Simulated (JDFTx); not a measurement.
## InP: 7 runs along one coordinate

System: InP (4 atoms in the cell).
Method: Kohn-Sham DFT of a periodic cell, PBEsol, PseudoDojo-SR-PBEsol-0.4.1-standard, no spin polarisation (JDFTx 1.7.0 (patched build)).

The 7 runs differ only in the geometry, by an even scaling of the cell at fixed fractional positions. The structure derives from a Materials Project entry.

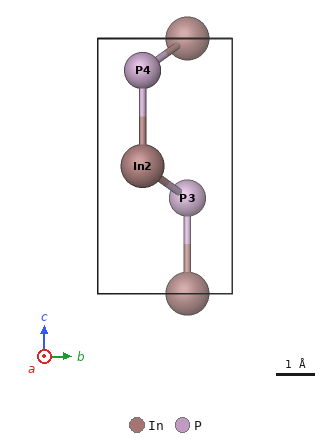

Figure 1. The structure of run 4 (ball-and-stick view of the cell of the calculation, along the a axis; atoms are numbered from 1 in the order of the input). An atom can appear more than once, as a periodic image.

### Input of run 4
```
lattice \
    7.8765875919    -3.9382937958     0.0000000000 \
    0.0000000000     6.8213249496     0.0000000000 \
    0.0000000000     0.0000000000    12.9257079275
coords-type Lattice
ion In     0.3333333333     0.6666666667     0.0001962500 1
ion In     0.6666666667     0.3333333333     0.5001962500 1
ion P      0.3333333333     0.6666666667     0.3748047500 1
ion P      0.6666666667     0.3333333333     0.8748047500 1

ion-species pseudo/In.upf
ion-species pseudo/P.upf
elec-cutoff 35 280
elec-ex-corr gga-PBEsol
kpoint-folding 7 7 4
elec-smearing Fermi 0.0018374661
elec-n-bands 25
electronic-SCF nIterations 100 energyDiffThreshold 1e-09
electronic-minimize nIterations 30 energyDiffThreshold 1e-7
forces-output-coords Cartesian

dump-name run.$VAR
dump End Ecomponents EigStats BandEigs Kpoints Forces Stress ElecDensity Dtot KEdensity
```

Command:
```bash
jdftx -c 1 -i InP.in -o InP.out
```

Run 6 differs from it as follows:
```diff
-    7.8765875919    -3.9382937958     0.0000000000 \
-    0.0000000000     6.8213249496     0.0000000000 \
-    0.0000000000     0.0000000000    12.9257079275
+    7.9802387888    -3.9901193942     0.0000000000 \
+    0.0000000000     6.9110895193     0.0000000000 \
+    0.0000000000     0.0000000000    13.0958025378
```

### Results, with one run withheld

```csv
run,volume per atom (Å³),"free energy per atom, from the lowest run given (meV)",pressure (GPa),gap on the mesh (eV)
1,24.184,13.26,3.70,0.90
2,24.699,4.10,2.03,0.78
3,25.213,0.00,0.54,0.67
4,25.728,0.43,−0.79,0.55
5,26.242,4.89,−1.98,0.44
6,26.757,?,?,?
7,27.272,24.18,−3.96,0.23
```

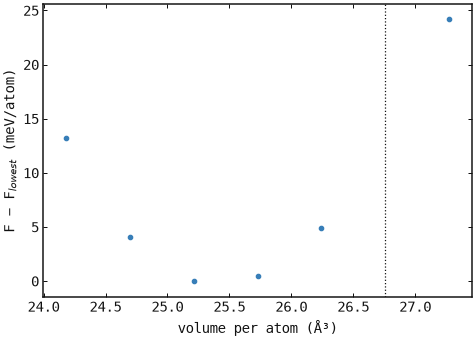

Figure 2. Free energy per atom of the runs given; the dotted line marks run 6.

Fit the runs given and predict run 6.

A cubic polynomial in V^(−2/3) (the Birch–Murnaghan form), fitted to the 6 runs given, misses them by at most 0.01 meV per atom. With x = V^(−2/3) − 0.11536 Å⁻², it reads F = −0.24682 − 563.79 x + 8.8195e+05 x² + 2.7047e+06 x³ (meV per atom). At run 6 it gives 12.93 meV per atom, and the run itself gives 12.94. The slope of the fit gives a pressure −dF/dV of −3.02 GPa there, and the run prints −3.03 GPa. The fit has its minimum at 25.417 Å³ per atom, where V d²F/dV² gives 66.3 GPa. Cell shape and fractional positions are held, so this is the stiffness under even scaling; the relaxed bulk modulus wasn't computed. The gap on the mesh goes, without turning, from 0.90 eV in run 1 to 0.23 eV in run 7; run 6 has 0.34 eV. These are gaps of this functional on this mesh, which can miss the band edges; they aren't the measured gap.

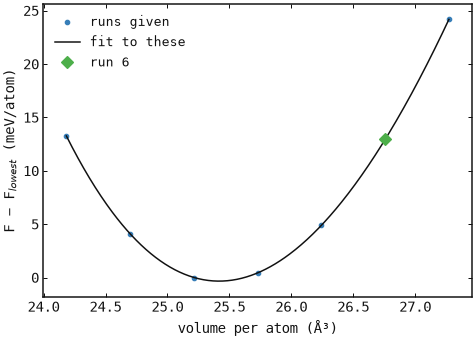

Figure 3. The fit and the withheld run.

### Some lines of the output (run 6)
```
[...]
unit cell volume = 722.262
     Etot =     -126.5653834093505594
        F =     -126.5653923883711229
	HOMO-LUMO gap: +0.012397
	Optical gap  : +0.012397 at state 0 ( [ +0.000000 +0.000000 +0.000000 ] spin 0 )
```

Run times: 7 timed runs behind this (PBEsol equation of state; inputs of 4 atoms) took 2.4 to 2.5 min of wall time each (median 2.5 min), on one thread of Intel Xeon 6975P-C (Granite Rapids). The hosts were shared, so the times are rough.
